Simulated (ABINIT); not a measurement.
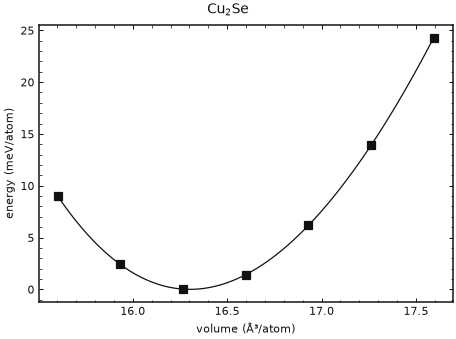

The picture above shows the energy against volume for Cu₂Se, space group F-43m (No. 216).

Starting cell:
```yaml
crystal:
  lattice:
    - [0.00000, 2.92000, 2.92000]
    - [2.92000, 0.00000, 2.92000]
    - [2.92000, 2.92000, 0.00000]
  atoms:
    - { symbol: Se, position: [0.00000, 0.00000, 0.00000] }
    - { symbol: Cu, position: [0.50000, 0.50000, 0.50000] }
    - { symbol: Cu, position: [0.75000, 0.75000, 0.75000] }
```

Method: plane-wave DFT, no spin polarisation; energies at scaled volumes of the given cell, shape and fractions fixed, counted from the fit's minimum, third-order Birch-Murnaghan fit (ABINIT 10.8.3). Level: PBE.

k mesh 8×8×8; occupations Fermi–Dirac; smearing width 0.05 eV; potentials JTH PAW PBE v2.0; wave cutoff 707.5 eV; program settings ecut fine grid 1306.15 eV.

From this curve and the settings, what does the calculation give for the pressure at the same points?

The pressure falls from 4.26 GPa at volume 15.60 Å³/atom to −5.63 GPa at 17.59 Å³/atom, and changes sign near 16.30 Å³/atom.

| volume (Å³/atom) | pressure (GPa) |
| --- | --- |
| 15.60 | 4.26 |
| 15.93 | 2.11 |
| 16.27 | 0.17 |
| 16.60 | −1.54 |
| 16.93 | −3.07 |
| 17.26 | −4.42 |
| 17.59 | −5.63 |

Limits of the calculation: pressures at fixed basis lie under the slope of the energies.

Timing: the PBE equation of state behind this (3 atoms in its input) took 11 min on one thread of Intel Xeon at 2.7 GHz. Launch command: `abinit run.abi > log 2>&1`. The host was shared with other jobs.
